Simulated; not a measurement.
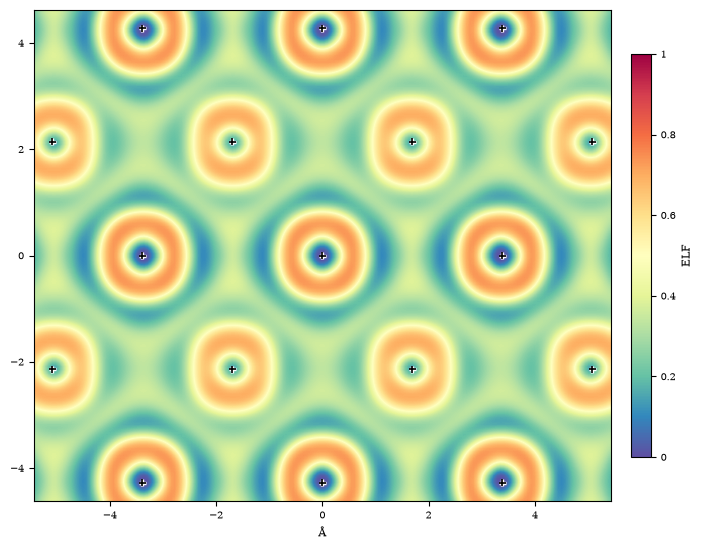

The electron localisation function on a plane through atoms (crosses mark nuclei in the plane).

Method: DFT PBEsol, scalar-relativistic, plane waves, PAW.

Candidates:
A. Ti$_{2}$O, a = 2.98 Å, b = 2.98 Å, c = 4.81 Å, α = 90.00°, β = 90.00°, γ = 120.00°. Space group P-3m1; not relaxed (largest force 1.3 eV/Å); computed pressure about −7 GPa in this cell; computed without spin polarisation.
B. ZrOs, a = 3.13 Å, b = 3.13 Å, c = 3.13 Å, α = 90.00°, β = 90.00°, γ = 90.00°. Space group Pm-3m; computed pressure about 30 GPa in this cell; computed without spin polarisation.
C. TaRu, a = 3.02 Å, b = 3.02 Å, c = 10.16 Å, α = 90.00°, β = 90.00°, γ = 90.00°. Space group P4/mmm; computed without spin polarisation.

Which system is this?

Answer. Candidate C: TaRu on the (110) plane of the calculation cell, which holds Ta and Ru. Ta–Ru (2.73 Å): the ELF is about 0.30 at the midpoint.

Time and hardware: 3 timed runs behind this (inputs of 2 to 6 atoms) needed 15 to 34 s of wall time each, on 1 to 2 threads of Arm Neoverse V1 or Arm Neoverse V2. The hosts were shared, so the times are rough. The program was a development build.
